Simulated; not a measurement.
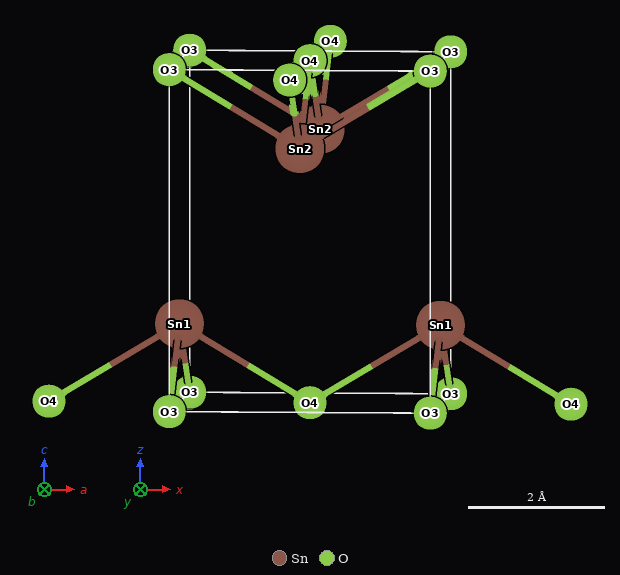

Energy scan for solid SnO (P4/nmm), in which O3 (one in each cell of 4 atoms) is moved over the plane of the Cartesian directions x and z, all else fixed. The picture shows the reference cell. A ball-and-stick model of the cell of the calculation, seen nearly along the normal of the scanned plane.

Level of theory: DFT PBE, scalar-relativistic, plane waves, PAW. Settings: plane-wave cutoff 420 eV; k-point mesh 10 × 10 × 8; occupations gaussian; smearing width 0.05 eV; no spin polarisation. Energies (free energies at the smearing named) are counted from the relaxed crystal.

```
CELL_PARAMETERS angstrom
3.86817 0.00000 0.00000
0.00000 3.86817 0.00000
0.00000 0.00000 5.06728
ATOMIC_POSITIONS crystal
Sn 0.00000 0.50000 0.22874
Sn 0.50000 0.00000 0.77126
O 0.00000 0.00000 0.00000
O 0.50000 0.50000 0.00000
```

Q: Predict the energy profile on a grid with rows −0.20, −0.10, 0.00, 0.10, 0.20 and columns −0.20, −0.10, 0.00, 0.10, 0.20 (displacement along x (Å); displacement along z (Å)).

A: Rows: displacement along x (Å); columns: displacement along z (Å); values in meV/cell.

```csv
,−0.20,−0.10,0.00,0.10,0.20
−0.20,371,222,146,143,211
−0.10,189,78,35,60,151
0.00,132,33,0,33,132
0.10,189,78,35,60,151
0.20,371,222,146,143,211
```

In pairs of (displacement along x (Å); displacement along z (Å)): the lowest computed point lies at (0.00, 0.00) (0 meV/cell), the highest at (−0.20, −0.20), (0.20, −0.20) (371 meV/cell).  Over the ranges scanned the energy rises by about as much along both axes.

Limits of the set-up: without a dispersion correction the spacing of layers or molecules that only dispersion holds together is unreliable.

Run times: 13 of the runs behind this (PBE single point; inputs of 4 atoms) took 13 to 53 s of wall time each (median 41 s), on 2 threads of Intel Xeon at 2.5 GHz (Skylake/Cascade Lake). Launch command: `dft run input.yaml --threads 2 --pin off --max-ram 5120MiB --backend cpu --events-out ev --progress --plain --runs-dir out`. The hosts were shared with other jobs. The program was a development build.
